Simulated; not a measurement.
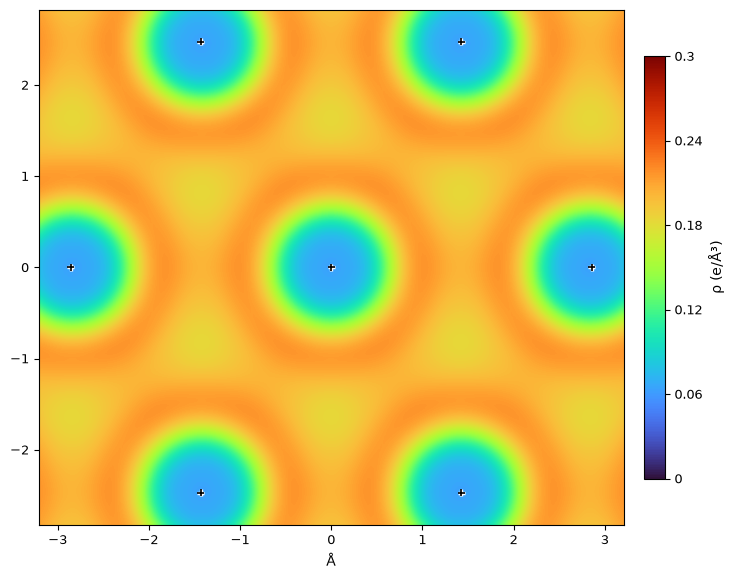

The valence electron density on a plane through atoms (crosses mark nuclei in the plane).

All numbers below come from DFT PBE, scalar-relativistic, plane waves, PAW.

Candidates:
A. InP, a = 3.80 Å, b = 3.80 Å, c = 5.54 Å, α = 90.00°, β = 90.00°, γ = 90.00°. Space group I4/mmm; changed on purpose from its base cell (strain -0.030 along x and y, +0.000 along z, atoms carried along); computed pressure about 5 GPa in this cell.
B. Al, a = 4.04 Å, b = 4.04 Å, c = 4.04 Å, α = 90.00°, β = 90.00°, γ = 90.00°. Space group Fm-3m; computed without spin polarisation.

### Which candidate gave the map?

Candidate B: Al on the (111) plane of the conventional cell, which holds Al. Al–Al (2.86 Å): the density is about 0.2 e/Å³ at the midpoint.

Wall time of the runs: PBE cell relaxation, 2.4 s on 2 threads of Arm Neoverse V1; PBE single point (2 atoms), 39 s on 2 threads of Intel Xeon at 2.5 GHz (Skylake/Cascade Lake). This isn't a like-for-like benchmark. The hosts were shared, and the program was a development build.
